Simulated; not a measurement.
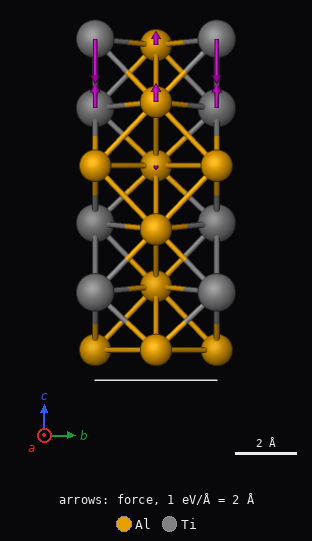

Starting geometry of a slab of composition TiAl2 (cut from the Cmmm phase) with the computed forces as purple arrows. Style: ball-and-stick. Shown: the 2 × 1 repeat of the cell, outlined in the plane, without the vacuum, along the a axis.

Case: clean slab, lower half held. The slab is the (0 1 0) face of TiAl2. 6 atoms are held fixed.

These are results of DFT PBE, scalar-relativistic, plane waves, PAW, not measurements. Set-up: plane-wave cutoff 420 eV; k-point mesh 7 × 7 × 1; occupations gaussian; smearing width 0.1 eV; no spin polarisation; dipole correction; atoms relaxed in a fixed cell; force threshold 0.03 eV/Å; at most 70 steps.

### Is this structure relaxed? If not, where do the atoms go?

It isn't relaxed: the largest force vector, on a Ti atom, is 0.75 eV/Å. The atoms end up moving mostly along the starting forces (cosine between the two patterns 0.93). After 3 geometry steps the energy has fallen by 69.6 meV per cell of the calculation. Largest force component: 0.75 eV/Å at the start, 0.005 eV/Å at the end. The largest move is that of a Ti atom, 0.11 Å along the normal (−c). Largest moves by element: Ti 0.11 Å, Al 0.08 Å. The cell doesn't change. Some distances before and after: Ti–Ti 3.014 → 2.900 Å, Al–Ti 2.887 → 2.778 Å, Al–Al 2.878 → 2.905 Å, Al–Ti 2.887 → 2.912 Å.

A run of the PBE relaxation behind this (12 atoms in its input) took 33 s on 4 threads of Intel Xeon Platinum 8375C (Ice Lake), with a peak memory of 0.96 GiB. The command was `dft run input.yaml --threads 4 --pin off --max-ram 10240MiB --backend cpu --events-out ev --progress --plain --runs-dir out`. The host was shared with other jobs. The program was a development build.
